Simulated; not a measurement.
Geometry relaxation of MgO (part 1 of 3)

MgO (slab, 36 atoms in the cell), computed with DFT PBE, scalar-relativistic, plane waves, PAW, no spin polarisation.

The structure derives from an entry of the Crystallography Open Database. The input holds or restrains some coordinates. It belongs to a series of runs on one base structure; here: flat (0 0 1) slab.

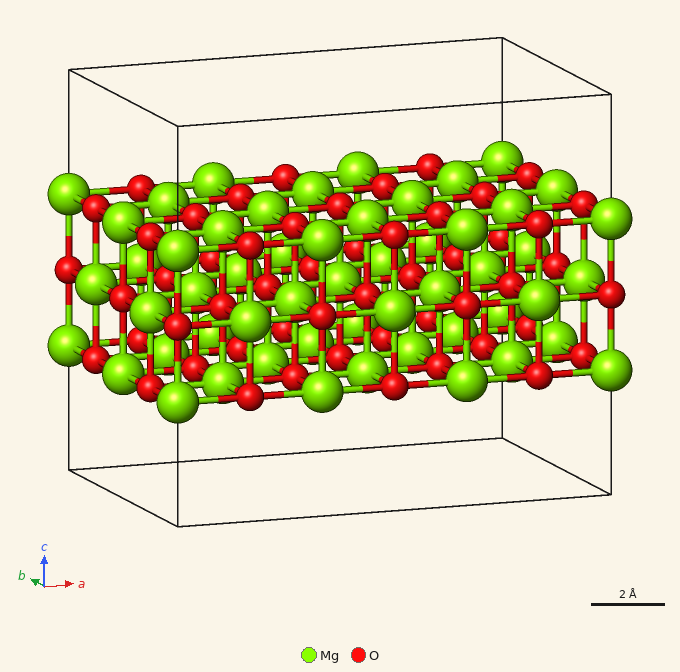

*The input geometry (ball-and-stick view of the 1 × 2 repeat of the cell, with the vacuum cut short, seen slightly off an axis). An atom can appear more than once, as a periodic image.*

Input:
```yaml
crystal:
  lattice:
    - [12.7611135581, 0.0, 0.0]
    - [0.0, 4.2537045194, 0.0]
    - [0.0, 0.0, 18.380556779]
  atoms:
    - { symbol: Mg, position: [0.0, 0.0, 0.081607974] }
    - { symbol: O, position: [0.1666666667, 0.0, 0.081607974] }
    - { symbol: Mg, position: [0.0, 0.5, 0.1973200433] }
    - { symbol: O, position: [0.1666666667, 0.5, 0.1973200433] }
    - { symbol: Mg, position: [0.1666666667, 0.0, 0.1973200433] }
    - { symbol: O, position: [0.0, 0.0, 0.1973200433] }
    - { symbol: Mg, position: [0.1666666667, 0.5, 0.081607974] }
    - { symbol: O, position: [0.0, 0.5, 0.081607974] }
    - { symbol: Mg, position: [0.3333333333, 0.0, 0.081607974] }
    - { symbol: O, position: [0.5, 0.0, 0.081607974] }
    - { symbol: Mg, position: [0.3333333333, 0.5, 0.1973200433] }
    - { symbol: O, position: [0.5, 0.5, 0.1973200433] }
    - { symbol: Mg, position: [0.5, 0.0, 0.1973200433] }
    - { symbol: O, position: [0.3333333333, 0.0, 0.1973200433] }
    - { symbol: Mg, position: [0.5, 0.5, 0.081607974] }
    - { symbol: O, position: [0.3333333333, 0.5, 0.081607974] }
    - { symbol: Mg, position: [0.6666666667, 0.0, 0.081607974] }
    - { symbol: O, position: [0.8333333333, 0.0, 0.081607974] }
    - { symbol: Mg, position: [0.6666666667, 0.5, 0.1973200433] }
    - { symbol: O, position: [0.8333333333, 0.5, 0.1973200433] }
    - { symbol: Mg, position: [0.8333333333, 0.0, 0.1973200433] }
    - { symbol: O, position: [0.6666666667, 0.0, 0.1973200433] }
    - { symbol: Mg, position: [0.8333333333, 0.5, 0.081607974] }
    - { symbol: O, position: [0.6666666667, 0.5, 0.081607974] }
    - { symbol: Mg, position: [0.0, 0.0, 0.3130321126] }
    - { symbol: O, position: [0.1666666667, 0.0, 0.3130321126] }
    - { symbol: Mg, position: [0.1666666667, 0.5, 0.3130321126] }
    - { symbol: O, position: [0.0, 0.5, 0.3130321126] }
    - { symbol: Mg, position: [0.3333333333, 0.0, 0.3130321126] }
    - { symbol: O, position: [0.5, 0.0, 0.3130321126] }
    - { symbol: Mg, position: [0.5, 0.5, 0.3130321126] }
    - { symbol: O, position: [0.3333333333, 0.5, 0.3130321126] }
    - { symbol: Mg, position: [0.6666666667, 0.0, 0.3130321126] }
    - { symbol: O, position: [0.8333333333, 0.0, 0.3130321126] }
    - { symbol: Mg, position: [0.8333333333, 0.5, 0.3130321126] }
    - { symbol: O, position: [0.6666666667, 0.5, 0.3130321126] }
basis:
  ecutwfc: 420
kpoints:
  mp_grid: { grid: [2, 6, 1] }
hamiltonian:
  xc: pbe
scf:
  occupations: { method: gaussian, width: 0.05 }
output:
  forces: true
  eigenvalues: true
  populations: true
  write_density: true
  write_potential: true
  elf: true
  volumetric_format: npy
relax:
  adjacent_minimum: "off"
  f_tol: 0.02
  max_steps: 45
  constraints: [{ sites: [0, 1, 6, 7, 8, 9, 14, 15, 16, 17, 22, 23] }]
efield:
  axis: 3
  dipole_correction: true
  ramp_width: 0.04
```

Launched with:
```bash
dft run input.yaml --threads 4 --pin off --max-ram 11264MiB --backend cpu --events-out ev --progress --plain --runs-dir out
```

What the program printed:
```
Engine: dft, x86_64-unknown-linux-gnu
Pseudopotentials: kind: paw
Pseudopotential: Mg, paw, valence charge 10, recommended cutoff 420 eV (normal), Mg.paw
Pseudopotential: O, paw, valence charge 6, recommended cutoff 420 eV (normal), O.paw
Functional definition: PBE
  parameter kappa = 0.804
  parameter beta = 0.06672455060314922
  exchange = pbe_x(kappa = kappa, mu = beta*pi^2/3)
  correlation = pbe_c(beta = beta)
Crystal: 36 atoms, lattice volume = 997.734 Å³
Basis set: ecut = 420 eV, 19505 PW (Γ), exchange–correlation on 180×60×250 points (8 copies of the dense FFT grid, shifted against one another)
Bands: 180, of which v1, the nominal top of the filled ones, is band 144 counted from 1 (143 counted from 0)
Symmetry: 24 space group operations
k-points: 8 of 12
Non-local potential: Mg, projectors of the file, l = 0: 3, l = 1: 2, l = 2: 1
Non-local potential: O, projectors of the file, l = 0: 2, l = 1: 2, l = 2: 1
PAW form: soft (Blöchl's): semilocal exchange-correlation on the pseudo side does not see the compensation charge
PAW one-centre angular grid: Mg, 110 points (default); XC on 64 Gauss nodes
PAW one-centre angular grid: O, 110 points (default); XC on 64 Gauss nodes
Initial density: superposition of atomic densities (neutral atoms: chi_scale 0, normalization atom), corrected by the library's trained network
Initial wavefunctions: pseudopotential atomic-orbital guess
Functional: x = pbe(κ = 0.804, μ = 0.2195149727645171), c = pbe(β = 0.06672455060314922)
SCF iter   1: F=—  HF=-44888.390180 eV  |F-HF|=—  |Δ(HF+E_count)|=         —  Δρ=1.31e-3  dr2=3.55e-2  ethr=1.77e-3  p=-0.000 e·Å  D=-3.53e-6 V/Å  ΔV_dip=0.00 eV  dr2_dipole=1.05e-9  V_vac-E_F(+/−)=3.52/3.53 eV  ⟨swp⟩=7.8  Hψ=6405  notcnv=0  defer=60
efield: sawtooth ramp at fractional position 0.6773 (placed from the atoms, in the widest stretch of the axis that holds none; the zero of the levels goes with the place), width 0.0400; the density the first Hamiltonian is built on has a dipole p = -0.000 e·Å; the dipole correction subtracts the counter field D = -3.53e-6 V/Å, which shifts the + side's vacuum level by +0.00 eV against the − side's; the planar-averaged density in the ramp window peaks in size at 6.2e-5 e/Å³
preconditioner: auto → Resta (q_TF=auto, 2.218 Å⁻¹)  ε∞=2.3  [insulator: Δε(μ)=3.261 eV  Ē_g=12.546 eV  σ=0.050 eV  W_gap=1.00  n_scr=190 (ndim 8)  ℏωp=14.1 eV  f_vac=0.598  D(μ)=0.00/eV (n_scr^D=0)  ε∞_Penn≈2.3  vacuum switching on, ρ_ref=1.1e-2 e/Å³]
SCF iter   2: F=—  HF=-44888.383630 eV  |F-HF|=—  |Δ(HF+E_count)|=   6.55e-3  Δρ=8.64e-4  dr2=5.73e-3  ethr=1.23e-5  p=0.000 e·Å  D=2.52e-6 V/Å  ΔV_dip=-0.00 eV  dr2_dipole=2.89e-10  V_vac-E_F(+/−)=3.41/3.41 eV  ⟨swp⟩=2.5  Hψ=2245  notcnv=0  defer=243
SCF iter   3: F=—  HF=-44888.378857 eV  |F-HF|=—  |Δ(HF+E_count)|=   4.77e-3  Δρ=3.64e-4  dr2=1.50e-3  ethr=1.99e-6  p=0.000 e·Å  D=1.08e-5 V/Å  ΔV_dip=-0.00 eV  dr2_dipole=8.57e-9  V_vac-E_F(+/−)=3.35/3.35 eV  ⟨swp⟩=2.1  Hψ=1819  notcnv=0  defer=243
SCF iter   4: F=—  HF=-44888.379200 eV  |F-HF|=—  |Δ(HF+E_count)|=   3.43e-4  Δρ=1.32e-4  dr2=1.37e-4  ethr=5.21e-7  p=-0.000 e·Å  D=-6.57e-7 V/Å  ΔV_dip=0.00 eV  dr2_dipole=3.09e-10  V_vac-E_F(+/−)=3.32/3.32 eV  ⟨swp⟩=2.0  Hψ=1782  notcnv=0  defer=243
SCF iter   5: F=—  HF=-44888.379249 eV  |F-HF|=—  |Δ(HF+E_count)|=   4.98e-5  Δρ=4.41e-5  dr2=1.48e-5  ethr=4.77e-8  p=-0.000 e·Å  D=-4.98e-6 V/Å  ΔV_dip=0.00 eV  dr2_dipole=1.19e-10  V_vac-E_F(+/−)=3.31/3.31 eV  ⟨swp⟩=2.1  Hψ=1784  notcnv=0  defer=243
iter 6 did not close the SCF: its close was put off until two iterations running show no level that it waits for move by more than its bar (scf_convergence_deferred on its scf_iter line)
SCF iter   6: F=-44888.379250 eV  HF=-44888.379247 eV  |F-HF|=2.89e-6  |Δ(HF+E_count)|=   2.33e-6  Δρ=1.37e-5  dr2=1.15e-6  ethr=3.47e-9  p=-0.000 e·Å  D=-4.09e-6 V/Å  ΔV_dip=0.00 eV  dr2_dipole=8.76e-12  V_vac-E_F(+/−)=3.31/3.31 eV  ⟨swp⟩=40.1  Hψ=15716  notcnv=0
iter 7 did not close the SCF: its close was put off until two iterations running show no level that it waits for move by more than its bar (scf_convergence_deferred on its scf_iter line)
SCF iter   7: F=-44888.379250 eV  HF=-44888.379250 eV  |F-HF|=1.10e-7  |Δ(HF+E_count)|=   3.16e-6  Δρ=4.26e-6  dr2=1.35e-7  ethr=4.01e-10  p=-0.000 e·Å  D=-3.49e-6 V/Å  ΔV_dip=0.00 eV  dr2_dipole=1.35e-12  V_vac-E_F(+/−)=3.31/3.31 eV  ⟨swp⟩=15.0  Hψ=11374  notcnv=0
iter 8 did not close the SCF: its close was put off until two iterations running show no level that it waits for move by more than its bar (scf_convergence_deferred on its scf_iter line)
SCF iter   8: F=-44888.379250 eV  HF=-44888.379250 eV  |F-HF|=8.16e-9  |Δ(HF+E_count)|=   1.80e-7  Δρ=1.64e-6  dr2=1.93e-8  ethr=4.69e-11  p=-0.000 e·Å  D=-3.87e-6 V/Å  ΔV_dip=0.00 eV  dr2_dipole=3.82e-13  V_vac-E_F(+/−)=3.31/3.31 eV  ⟨swp⟩=12.6  Hψ=10265  notcnv=0
iter 9 did not close the SCF: its close was put off until two iterations running show no level that it waits for move by more than its bar (scf_convergence_deferred on its scf_iter line)
SCF iter   9: F=-44888.379250 eV  HF=-44888.379250 eV  |F-HF|=1.86e-9  |Δ(HF+E_count)|=   2.73e-9  Δρ=5.48e-7  dr2=2.33e-9  ethr=6.71e-12  p=-0.000 e·Å  D=-3.59e-6 V/Å  ΔV_dip=0.00 eV  dr2_dipole=7.36e-14  V_vac-E_F(+/−)=3.31/3.31 eV  ⟨swp⟩=8.9  Hψ=8390  notcnv=0
SCF iter  10: F=-44888.379250 eV  HF=-44888.379250 eV  |F-HF|=1.31e-10  |Δ(HF+E_count)|=  5.09e-10  Δρ=1.01e-7  dr2=6.79e-11  ethr=1.00e-12  p=-0.000 e·Å  D=-3.71e-6 V/Å  ΔV_dip=0.00 eV  dr2_dipole=1.90e-16  V_vac-E_F(+/−)=3.31/3.31 eV  ⟨swp⟩=7.0  Hψ=7540  notcnv=0
the search or the solves at the SCF's close seem to have found levels that the self-consistency loop had missed (the run counts 1). By its estimate they hold under 1e-12 electrons; where the run keeps them, the occupations were computed again with them
SCF 1 converged in 10 iterations: F = -44888.379250 eV  dr2 = 6.79e-11
  greatest PAW one-centre occupation: 1.000 electrons in one spin orbital (limit 2), on the Mg atom at site 20 (counted from 0), in its partial waves of l = 0
relax step   1: F+E_penalty+E_count = -44888.37925049 eV  Δ(F+E_penalty+E_count) = +0.000e0 eV  max|allowed force component| = 4.406e-1 eV/Å  Δτ_max = 0.0000 Å  (10 SCF iters, dr2 threshold 1.00e-5 eV, accepted)
Initial density: handed on by an earlier stage of this run
Initial wavefunctions: those handed on with the density
iter 1 solved again at ethr=1.96e-5 eV; its pass at ethr=3.10e-3 eV (dr2=5.65e-2 eV) is discarded
SCF iter   1: F=—  HF=-44888.469391 eV  |F-HF|=—  |Δ(HF+E_count)|=         —  Δρ=1.10e-3  dr2=5.87e-2  ethr=1.96e-5  p=-0.000 e·Å  D=-3.33e-6 V/Å  ΔV_dip=0.00 eV  dr2_dipole=6.18e-3  V_vac-E_F(+/−)=3.30/3.30 eV  ⟨swp⟩=2.0  Hψ=3739  notcnv=0  defer=244
efield: sawtooth ramp at fractional position 0.6773 (handed on by an earlier solve), width 0.0400; the density the first Hamiltonian is built on has a dipole p = -0.000 e·Å; the dipole correction subtracts the counter field D = -3.33e-6 V/Å, which shifts the + side's vacuum level by +0.00 eV against the − side's; the planar-averaged density in the ramp window peaks in size at 7.5e-6 e/Å³
preconditioner: auto → Resta (q_TF=auto, 2.218 Å⁻¹)  ε∞=2.3  [insulator: Δε(μ)=3.223 eV  Ē_g=12.558 eV  σ=0.050 eV  W_gap=1.00  n_scr=190 (ndim 8)  ℏωp=14.1 eV  f_vac=0.599  D(μ)=0.00/eV (n_scr^D=0)  ε∞_Penn≈2.3  vacuum switching on, ρ_ref=1.1e-2 e/Å³]
SCF iter   2: F=—  HF=-44888.450180 eV  |F-HF|=—  |Δ(HF+E_count)|=   1.92e-2  Δρ=4.44e-4  dr2=5.40e-3  ethr=1.96e-5  p=-0.064 e·Å  D=-1.15e-2 V/Å  ΔV_dip=0.21 eV  dr2_dipole=4.20e-4  V_vac-E_F(+/−)=3.49/3.28 eV  ⟨swp⟩=2.0  Hψ=1658  notcnv=0  defer=244
SCF iter   3: F=—  HF=-44888.441992 eV  |F-HF|=—  |Δ(HF+E_count)|=   8.19e-3  Δρ=2.21e-4  dr2=4.51e-4  ethr=1.88e-6  p=-0.087 e·Å  D=-1.57e-2 V/Å  ΔV_dip=0.29 eV  dr2_dipole=2.67e-6  V_vac-E_F(+/−)=3.56/3.27 eV  ⟨swp⟩=2.0  Hψ=1818  notcnv=0  defer=244
SCF iter   4: F=—  HF=-44888.441919 eV  |F-HF|=—  |Δ(HF+E_count)|=   7.38e-5  Δρ=9.22e-5  dr2=6.50e-5  ethr=1.57e-7  p=-0.089 e·Å  D=-1.61e-2 V/Å  ΔV_dip=0.30 eV  dr2_dipole=8.65e-7  V_vac-E_F(+/−)=3.57/3.27 eV  ⟨swp⟩=2.5  Hψ=1872  notcnv=0  defer=244
SCF iter   5: F=-44888.441933 eV  HF=-44888.441936 eV  |F-HF|=2.98e-6  |Δ(HF+E_count)|=   1.70e-5  Δρ=3.24e-5  dr2=9.24e-6  ethr=4.21e-9  p=-0.091 e·Å  D=-1.65e-2 V/Å  ΔV_dip=0.30 eV  dr2_dipole=9.76e-9  V_vac-E_F(+/−)=3.57/3.27 eV  ⟨swp⟩=25.6  Hψ=15773  notcnv=0
SCF 2 converged in 5 iterations: F = -44888.441933 eV  dr2 = 9.24e-6
relax step   2: F+E_penalty+E_count = -44888.44193256 eV  Δ(F+E_penalty+E_count) = -6.268e-2 eV  max|allowed force component| = 9.524e-2 eV/Å  Δτ_max = 0.0236 Å  (5 SCF iters, dr2 threshold 1.21e-5 eV, accepted)
SCF iter   1: F=—  HF=-44888.451301 eV  |F-HF|=—  |Δ(HF+E_count)|=         —  Δρ=1.74e-4  dr2=1.96e-3  ethr=2.97e-6  p=-0.091 e·Å  D=-1.65e-2 V/Å  ΔV_dip=0.30 eV  dr2_dipole=7.60e-4  V_vac-E_F(+/−)=3.57/3.27 eV  ⟨swp⟩=2.0  Hψ=2198  notcnv=0  defer=156
efield: sawtooth ramp at fractional position 0.6773 (handed on by an earlier solve), width 0.0400; the density the first Hamiltonian is built on has a dipole p = -0.091 e·Å; the dipole correction subtracts the counter field D = -1.65e-2 V/Å, which shifts the + side's vacuum level by +0.30 eV against the − side's; the planar-averaged density in the ramp window peaks in size at 7.2e-6 e/Å³
preconditioner: auto → Resta (q_TF=auto, 2.218 Å⁻¹)  ε∞=2.2  [insulator: Δε(μ)=3.273 eV  Ē_g=12.637 eV  σ=0.050 eV  W_gap=1.00  n_scr=190 (ndim 8)  ℏωp=14.1 eV  f_vac=0.598  D(μ)=0.00/eV (n_scr^D=0)  ε∞_Penn≈2.2  vacuum switching on, ρ_ref=1.2e-2 e/Å³]
SCF iter   2: F=—  HF=-44888.450539 eV  |F-HF|=—  |Δ(HF+E_count)|=   7.62e-4  Δρ=7.62e-5  dr2=1.29e-4  ethr=6.79e-7  p=-0.112 e·Å  D=-2.03e-2 V/Å  ΔV_dip=0.37 eV  dr2_dipole=3.82e-5  V_vac-E_F(+/−)=3.62/3.24 eV  ⟨swp⟩=2.0  Hψ=2074  notcnv=0  defer=160
SCF iter   3: F=—  HF=-44888.444062 eV  |F-HF|=—  |Δ(HF+E_count)|=   6.48e-3  Δρ=4.34e-5  dr2=1.53e-5  ethr=4.48e-8  p=-0.118 e·Å  D=-2.14e-2 V/Å  ΔV_dip=0.39 eV  dr2_dipole=4.96e-8  V_vac-E_F(+/−)=3.63/3.24 eV  ⟨swp⟩=2.2  Hψ=2357  notcnv=0  defer=160
SCF iter   4: F=—  HF=-44888.444060 eV  |F-HF|=—  |Δ(HF+E_count)|=   2.14e-6  Δρ=2.08e-5  dr2=2.55e-6  ethr=5.32e-9  p=-0.118 e·Å  D=-2.14e-2 V/Å  ΔV_dip=0.39 eV  dr2_dipole=4.09e-9  V_vac-E_F(+/−)=3.63/3.24 eV  ⟨swp⟩=2.8  Hψ=1781  notcnv=0  defer=160
SCF iter   5: F=-44888.444060 eV  HF=-44888.444060 eV  |F-HF|=2.44e-8  |Δ(HF+E_count)|=   8.25e-7  Δρ=5.56e-6  dr2=2.22e-7  ethr=1.97e-10  p=-0.118 e·Å  D=-2.15e-2 V/Å  ΔV_dip=0.39 eV  dr2_dipole=3.91e-10  V_vac-E_F(+/−)=3.63/3.24 eV  ⟨swp⟩=20.1  Hψ=12244  notcnv=0
SCF 3 converged in 5 iterations: F = -44888.444060 eV  dr2 = 2.22e-7
  Residual-converged pass: ⟨swp⟩=1.0  Hψ=1472  notcnv=0  max |occ|·‖R‖ = 6.8e-9 eV (tolerance 1.0e-8 eV)  dr2=2.22e-7  dr2_onsite=2.53e-8  max |Δocc| = 0.0e0
relax step   3: F+E_penalty+E_count = -44888.44406045 eV  Δ(F+E_penalty+E_count) = -2.128e-3 eV  max|allowed force component| = 2.571e-2 eV/Å  Δτ_max = 0.0028 Å  (5 SCF iters, dr2 threshold 5.67e-7 eV, accepted)
SCF iter   1: F=—  HF=-44888.450661 eV  |F-HF|=—  |Δ(HF+E_count)|=         —  Δρ=6.13e-5  dr2=1.99e-4  ethr=7.09e-7  p=-0.118 e·Å  D=-2.15e-2 V/Å  ΔV_dip=0.39 eV  dr2_dipole=6.39e-5  V_vac-E_F(+/−)=3.63/3.24 eV  ⟨swp⟩=2.0  Hψ=2138  notcnv=0
efield: sawtooth ramp at fractional position 0.6773 (handed on by an earlier solve), width 0.0400; the density the first Hamiltonian is built on has a dipole p = -0.118 e·Å; the dipole correction subtracts the counter field D = -2.15e-2 V/Å, which shifts the + side's vacuum level by +0.39 eV against the − side's; the planar-averaged density in the ramp window peaks in size at 7.2e-6 e/Å³
preconditioner: auto → Resta (q_TF=auto, 2.218 Å⁻¹)  ε∞=2.2  [insulator: Δε(μ)=3.252 eV  Ē_g=12.641 eV  σ=0.050 eV  W_gap=1.00  n_scr=190 (ndim 8)  ℏωp=14.1 eV  f_vac=0.598  D(μ)=0.00/eV (n_scr^D=0)  ε∞_Penn≈2.2  vacuum switching on, ρ_ref=1.2e-2 e/Å³]
SCF iter   2: F=—  HF=-44888.450590 eV  |F-HF|=—  |Δ(HF+E_count)|=   7.05e-5  Δρ=2.63e-5  dr2=1.41e-5  ethr=6.91e-8  p=-0.124 e·Å  D=-2.26e-2 V/Å  ΔV_dip=0.41 eV  dr2_dipole=2.98e-6  V_vac-E_F(+/−)=3.64/3.23 eV  ⟨swp⟩=2.0  Hψ=2076  notcnv=0
SCF iter   3: F=—  HF=-44888.444197 eV  |F-HF|=—  |Δ(HF+E_count)|=   6.39e-3  Δρ=1.78e-5  dr2=2.08e-6  ethr=4.90e-9  p=-0.126 e·Å  D=-2.29e-2 V/Å  ΔV_dip=0.42 eV  dr2_dipole=4.92e-10  V_vac-E_F(+/−)=3.65/3.23 eV  ⟨swp⟩=2.8  Hψ=2394  notcnv=0
SCF iter   4: F=—  HF=-44888.444197 eV  |F-HF|=—  |Δ(HF+E_count)|=   1.40e-8  Δρ=9.19e-6  dr2=3.61e-7  ethr=7.24e-10  p=-0.126 e·Å  D=-2.29e-2 V/Å  ΔV_dip=0.42 eV  dr2_dipole=2.37e-9  V_vac-E_F(+/−)=3.65/3.23 eV  ⟨swp⟩=2.2  Hψ=1692  notcnv=0
SCF iter   5: F=—  HF=-44888.444198 eV  |F-HF|=—  |Δ(HF+E_count)|=   3.17e-7  Δρ=4.35e-6  dr2=1.15e-7  ethr=3.47e-11  p=-0.126 e·Å  D=-2.29e-2 V/Å  ΔV_dip=0.42 eV  dr2_dipole=4.93e-11  V_vac-E_F(+/−)=3.65/3.23 eV  ⟨swp⟩=16.8  Hψ=11527  notcnv=0
SCF iter   6: F=-44888.444198 eV  HF=-44888.444198 eV  |F-HF|=1.94e-9  |Δ(HF+E_count)|=   1.78e-8  Δρ=1.24e-6  dr2=6.94e-9  ethr=3.47e-11  p=-0.126 e·Å  D=-2.29e-2 V/Å  ΔV_dip=0.42 eV  dr2_dipole=1.29e-11  V_vac-E_F(+/−)=3.65/3.23 eV  ⟨swp⟩=10.0  Hψ=9266  notcnv=0
SCF 4 converged in 6 iterations: F = -44888.444198 eV  dr2 = 6.94e-9
relax step   4: F+E_penalty+E_count = -44888.44419757 eV  Δ(F+E_penalty+E_count) = -1.371e-4 eV  max|allowed force component| = 7.610e-4 eV/Å  Δτ_max = 0.0011 Å  (6 SCF iters, accepted)
```

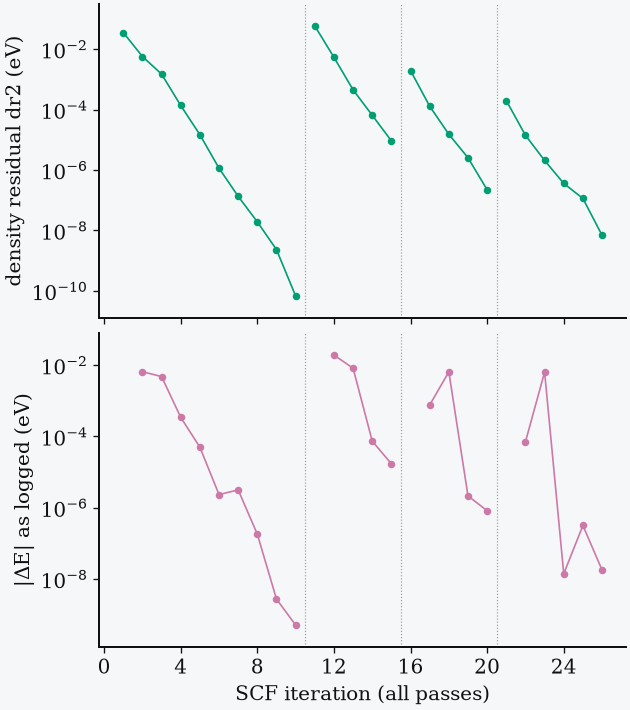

*Convergence of the self-consistent field: density residual dr2 and size of the energy change against the SCF iteration. The dotted lines part the SCF passes of the relaxation: geometry steps, rejected trials and re-solves on a re-selected basis.*

The passes take 10, 5, 5 and 6 iterations.

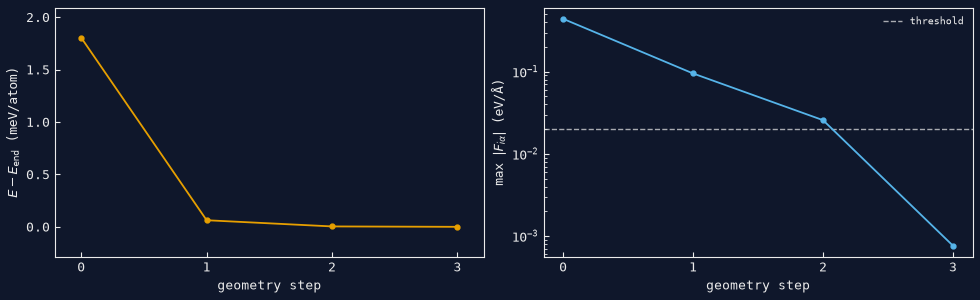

*Progress of the restrained relaxation, step by step (the first geometry is step 0 here and step 1 in the log).*

A run of the PBE relaxation behind this (36 atoms in its input) needed 1.8 min of wall time on 4 threads of Intel Xeon Platinum 8488C (Sapphire Rapids), with a peak memory of 3.6 GiB. The host was shared, so the time is rough. The program was a development build.
